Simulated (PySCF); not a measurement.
SiC: charges calculation

SiC (F-43m, 2 atoms in the cell), computed with Hartree-Fock of a periodic cell in Gaussian orbitals, HF, gth-dzv/gth-hf-rev, no spin polarisation (PySCF 2.14.0).

The structure derives from an entry of the Crystallography Open Database.

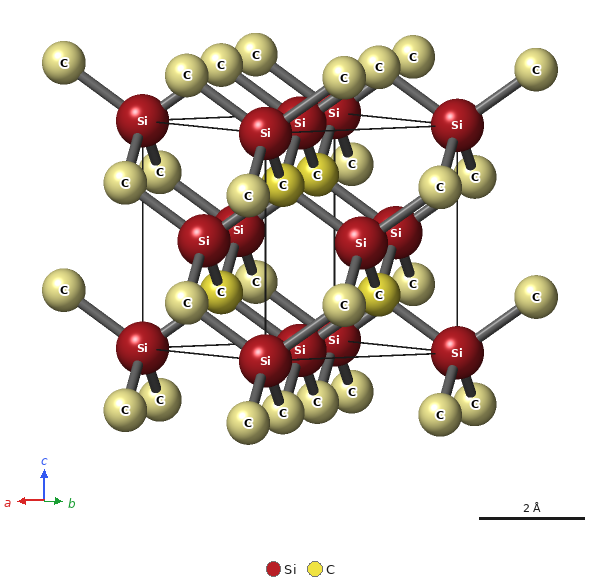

*The structure as given in the input (ball-and-stick view of the cell 4 times as large as that of the calculation, set on its symmetry axes, seen at an oblique angle; neighbours outside the cell are drawn fainter). An atom can appear more than once, as a periodic image.*

Near neighbours in the periodic cell (some may lie outside the picture): Si has 4 C at 1.89 Å; C has 4 Si at 1.89 Å.

**Input**
```python
import json
import numpy as np
from pyscf.pbc import gto, scf, dft, df
from pyscf.pbc.tools import pyscf_ase
from ase.spacegroup import crystal

atoms = crystal(['Si', 'C'], [[0.0, 0.0, 0.0], [0.25, 0.25, 0.25]],
                spacegroup=216, setting=1, cellpar=[4.358, 4.358, 4.358, 90.0, 90.0, 90.0], primitive_cell=True)  # F-43m: Si 4a, C 4c
cell = pyscf_ase.cell_from_ase(atoms)
cell.basis = 'gth-dzv'
cell.pseudo = 'gth-hf-rev'
cell.ke_cutoff = 130  # hartree
cell.exp_to_discard = 0.02
cell.precision = 1e-08
cell.max_memory = 5040  # MB
cell.verbose = 4
cell.build()

res = {}
kpts = cell.make_kpts([2, 2, 2])
mf = scf.KRHF(cell, kpts, exxdiv='ewald')
mf = mf.density_fit()
mf.with_df._cderi_to_save = 'cderi.h5'
mf.with_df.build(j_only=False)
mf.conv_tol = 1e-07
mf.max_cycle = 60

mf.kernel()
res.update(converged=bool(mf.converged), e_tot=mf.e_tot, nelec=cell.nelectron, nao=cell.nao, mesh=list(map(int, cell.mesh)), a=cell.lattice_vectors().tolist(), coords=cell.atom_coords().tolist(),
           mo_energy=[np.real(x).tolist() for x in mf.mo_energy], mo_occ=[np.real(x).tolist() for x in mf.mo_occ])
res.update(kpts=cell.get_scaled_kpts(kpts).tolist())
res['parts'] = {k: float(np.real(v)) for k, v in mf.scf_summary.items() if np.isscalar(v)}
json.dump(res, open('results.json', 'w'))
if not mf.converged:
    raise SystemExit('SCF not converged')

print('levels (eV)')
for i, kp in enumerate(res['kpts'][:40]):
    print('k %7.4f %7.4f %7.4f  ' % tuple(kp), ' '.join('%.3f' % (x * 27.211386) for x in res['mo_energy'][i][:9]))

# Mulliken populations
dm, s = np.asarray(mf.make_rdm1()), np.asarray(mf.get_ovlp())
sites = cell.aoslice_by_atom()[:, 2:]
tot = np.einsum('kij,kji->i', dm, s).real / len(kpts)
res['mulliken'] = [cell.atom_charge(i) - tot[a0:a1].sum() for i, (a0, a1) in enumerate(sites)]
print('Mulliken charges', np.round(res['mulliken'], 5))
res['meta_lowdin'] = mf.mulliken_meta()[1].tolist()
res['done'] = True
json.dump(res, open('results.json', 'w'))
```

Run as:
```bash
OMP_NUM_THREADS=4 python -u run.py > log
```

**The program's output**
```
Discarded 0 diffused primitive functions, 0 contracted functions

PySCF version 2.14.0

[INPUT] verbose = 4
[INPUT] num. atoms = 2
[INPUT] num. electrons = 8
[INPUT] charge = 0
[INPUT] spin (= nelec alpha-beta = 2S) = 0
[INPUT] symmetry False subgroup None
[INPUT] Mole.unit = angstrom
[INPUT] Symbol           X                Y                Z      unit          X                Y                Z       unit  Magmom
[INPUT]  1 Si     0.000000000000   0.000000000000   0.000000000000 AA    0.000000000000   0.000000000000   0.000000000000 Bohr   0.0
[INPUT]  2 C      1.089500000000   1.089500000000   1.089500000000 AA    2.058856612714   2.058856612714   2.058856612714 Bohr   0.0

nuclear repulsion = -10.4656108849501
number of shells = 4
number of NR pGTOs = 32
number of NR cGTOs = 16
basis = gth-dzv
ecp = {}
lattice vectors  a1 [0.000000000, 4.117713225, 4.117713225]
                 a2 [4.117713225, 0.000000000, 4.117713225]
                 a3 [4.117713225, 4.117713225, 0.000000000]
dimension = 3
low_dim_ft_type = None
Cell volume = 139.636
exp_to_discard = 0.02
rcut = 31.212176121645076 (nimgs = [7 7 7])
precision = 1e-08
pseudo = gth-hf-rev
ke_cutoff = 130
    = [31 31 31] mesh (29791 PWs)

******** <class 'pyscf.pbc.df.df.GDF'> ********
auxbasis = None
exp_to_discard = 0.02
len(kpts) = 8
ETB for Si: l = 0, exps = 0.115123378 * 2^n , n = 0..4
ETB for Si: l = 1, exps = 0.115123378 * 2^n , n = 0..4
ETB for Si: l = 2, exps = 0.115123378 * 2^n , n = 0..4
ETB for C: l = 0, exps = 0.2375755314 * 2^n , n = 0..5
ETB for C: l = 1, exps = 0.2375755314 * 2^n , n = 0..5
ETB for C: l = 2, exps = 0.2375755314 * 2^n , n = 0..5

WARN: Even tempered Gaussians are generated as DF auxbasis for  Si C

Drop 0 primitive fitting functions
make aux basis, num shells = 33, num cGTOs = 99
auxcell.rcut 18.06908880982358

******** <class 'pyscf.pbc.df.rsdf_builder._RSGDFBuilder'> ********
mesh = [9 9 9] (729 PWs)
ke_cutoff = 9.313384510102091
omega = 0.38749882159171106
exclude_d_aux = True
exclude_dd_block = True
j2c_eig_always = False
has_long_range = True

******** <class 'pyscf.pbc.scf.khf.KRHF'> ********
method = KRHF
initial guess = minao
damping factor = 0
level_shift factor = 0
DIIS = <class 'pyscf.scf.diis.CDIIS'>
diis_start_cycle = 1
diis_space = 8
diis_damp = 0
SCF conv_tol = 1e-07
SCF conv_tol_grad = None
SCF max_cycles = 60
direct_scf = True
direct_scf_tol = 1e-13

******** PBC SCF flags ********
N kpts = 8
Exchange divergence treatment (exxdiv) = ewald
    madelung (= occupied orbital energy shift) = 0.27836215291790134
    Total energy shift due to Ewald probe charge = -1/2 * Nelec*madelung = -1.11344861167
DF object = <pyscf.pbc.df.df.GDF object>
Set gradient conv threshold to 0.000316228

******** <class 'pyscf.pbc.df.rsdf_builder._RSNucBuilder'> ********
mesh = [9 9 9] (729 PWs)
ke_cutoff = 9.313384510102091
omega = 0.39697079935004675
exclude_d_aux = False
exclude_dd_block = True
j2c_eig_always = False
has_long_range = True
init E= -10.3033579745823
  HOMO = 0.42885311914  LUMO = 0.530973390962  gap/eV = 2.77883
cycle= 1 E= -9.19711012924434  delta_E= 1.11  |g|= 0.923  |ddm|=  166
  HOMO = 0.280660647868  LUMO = 0.620765210817  gap/eV = 9.25472
cycle= 2 E= -9.22390190886459  delta_E= -0.0268  |g|= 0.268  |ddm|=  170
  HOMO = 0.247098201424  LUMO = 0.623339607543  gap/eV = 10.23805
cycle= 3 E= -9.22652010291472  delta_E= -0.00262  |g|= 0.0442  |ddm|= 9.79
  HOMO = 0.249121017521  LUMO = 0.624732926254  gap/eV = 10.22092
cycle= 4 E= -9.22666081371962  delta_E= -0.000141  |g|= 0.00712  |ddm|= 13.4
  HOMO = 0.249175670182  LUMO = 0.624816408895  gap/eV = 10.22171
cycle= 5 E= -9.22666881680178  delta_E= -8e-06  |g|= 0.00111  |ddm|= 2.83
  HOMO = 0.249075876143  LUMO = 0.624815082729  gap/eV = 10.22438
cycle= 6 E= -9.22666901276727  delta_E= -1.96e-07  |g|= 0.000119  |ddm|= 0.411
  HOMO = 0.249089119939  LUMO = 0.624813592384  gap/eV = 10.22398
cycle= 7 E= -9.22666901435564  delta_E= -1.59e-09  |g|= 1.62e-05  |ddm|= 0.0251
  HOMO = 0.249087128836  LUMO = 0.624813819154  gap/eV = 10.22404
```

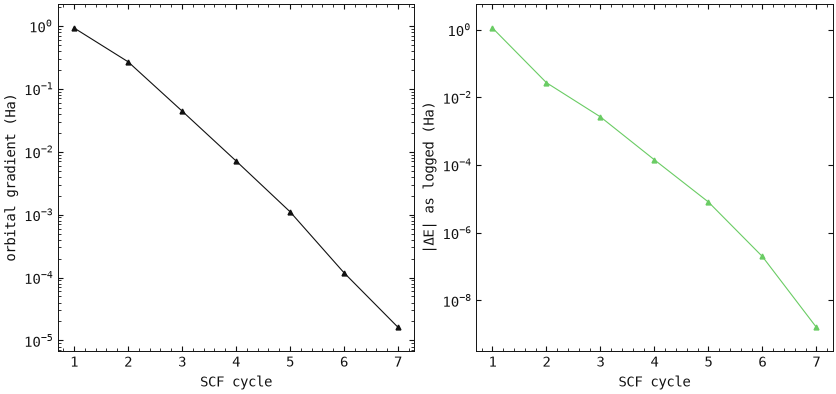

*Convergence of the self-consistent field: orbital gradient and size of the energy change against the SCF cycle.*

The residual falls at every step.

```
Extra cycle  E= -9.22666901438269  delta_E= -2.71e-11  |g|= 5.65e-06  |ddm|= 0.00371
converged SCF energy = -9.22666901438269
levels (eV)
k  0.0000  0.0000  0.0000   -14.463 6.778 6.778 6.778 22.882 23.158 23.158 23.158 37.776
k -0.0000 -0.0000  0.5000   -9.702 -4.444 5.163 5.163 21.905 23.630 23.630 27.209 36.134
k  0.0000  0.5000 -0.0000   -9.702 -4.444 5.163 5.163 21.905 23.630 23.630 27.209 36.134
k  0.0000  0.5000  0.5000   -7.718 -3.684 2.187 2.187 17.002 20.366 32.671 32.671 34.676
k  0.5000  0.0000  0.0000   -9.702 -4.444 5.163 5.163 21.905 23.630 23.630 27.209 36.134
k  0.5000  0.0000  0.5000   -7.718 -3.684 2.187 2.187 17.002 20.366 32.671 32.671 34.676
k  0.5000  0.5000  0.0000   -7.718 -3.684 2.187 2.187 17.002 20.366 32.671 32.671 34.676
k  0.5000  0.5000  0.5000   -9.702 -4.444 5.163 5.163 21.905 23.630 23.630 27.209 36.134
Mulliken charges [ 3.09599 -3.09599]
 ** Mulliken pop on meta-lowdin orthogonal AOs **
 ** Mulliken pop  **
pop of  0 Si 3s           0.81158
pop of  0 Si 4s           0.00223
pop of  0 Si 3px          0.63230
pop of  0 Si 3py          0.63230
pop of  0 Si 3pz          0.63230
pop of  0 Si 4px          0.00438
pop of  0 Si 4py          0.00438
pop of  0 Si 4pz          0.00438
pop of  1 C 2s            1.08013
pop of  1 C 3s            0.00080
pop of  1 C 2px           1.38007
pop of  1 C 2py           1.38007
pop of  1 C 2pz           1.38007
pop of  1 C 3px           0.01833
pop of  1 C 3py           0.01833
pop of  1 C 3pz           0.01833
 ** Mulliken atomic charges  **
charge of    0Si =      1.27614
charge of    1C =     -1.27614
```

**Summary**

```csv
quantity,value
outcome,converged
space group (tolerance 0.01 Å),F-43m (216)
electrons treated,8
free energy,−251.0705 eV
total energy,−251.0705 eV
Fermi energy,6.778 eV
gap on the k-point mesh,10.22 eV
hardware,"4 threads of Arm Neoverse V1, 24 GiB of memory available, shared host"
wall time,10 s (CPU time 30 s)
peak memory,0.17 GiB
```

**Remarks**

Notes on the run: Even tempered Gaussians are generated as DF auxbasis for  Si C. Points of doubt noted for this run: coarse mesh; mesh coarse for exact exchange. The mesh needn't hold the band edges, so the true gap of this method can differ. The k-point mesh may be coarse for a cell of this size, so the results may not be converged.
